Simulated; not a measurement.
Consider SrCu₄As₂.

```xyz
21
Lattice="4.2436 0.0000 0.0000 -2.1218 3.6751 0.0000 0.0000 0.0000 23.6786" Properties=species:S:1:pos:R:3 pbc="T T T"
Sr    0.0000    0.0000    0.0000
Sr    2.1218    1.2250    7.8928
Sr    0.0000    2.4501   15.7858
As    0.0000    0.0000    5.8581
As    2.1218    1.2250   13.7509
As    0.0000    2.4501   21.6439
As    2.1218    1.2250    2.0347
As    0.0000    2.4501    9.9277
As    0.0000    0.0000   17.8205
Cu    0.0000    0.0000    3.3955
Cu    2.1218    1.2250   11.2883
Cu    0.0000    2.4501   19.1813
Cu    2.1218    1.2250    4.4973
Cu    0.0000    2.4501   12.3903
Cu    0.0000    0.0000   20.2831
Cu    0.0000    2.4501    2.4903
Cu    0.0000    0.0000   10.3831
Cu    2.1218    1.2250   18.2759
Cu    0.0000    2.4501    5.4027
Cu    0.0000    0.0000   13.2955
Cu    2.1218    1.2250   21.1883
```

Space group R-3m; computed without spin polarisation.

All numbers below come from DFT, PAW plane waves, PBE.

**What will maps of the electron localisation function show?**

Cu–As (2.46 Å): the ELF is about 0.45 at the midpoint.

**Does the calculation make it a metal, or give it a gap?**

It has no gap at the Fermi level in this calculation.

**Which way does charge flow, and how much by Bader's partition?**

Electrons move from Sr towards As. Bader charges: Sr +1.34, As −0.82 and Cu +0.02 to +0.14 e.

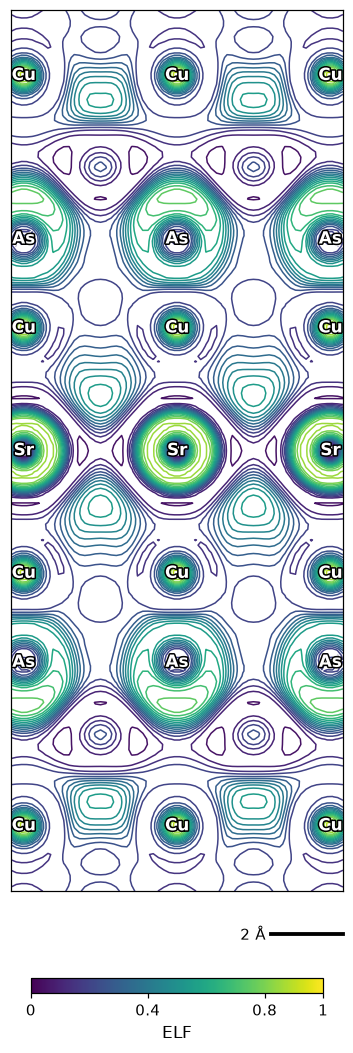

Computed electron localisation function on the (010) plane of the conventional cell. 

In a PAW calculation such maps are meaningful between the atoms, not at the nuclei.

Timing: the run behind this (7 atoms in its input) took 2.6 min of wall time on one thread (processor not recorded). The program was a development build.
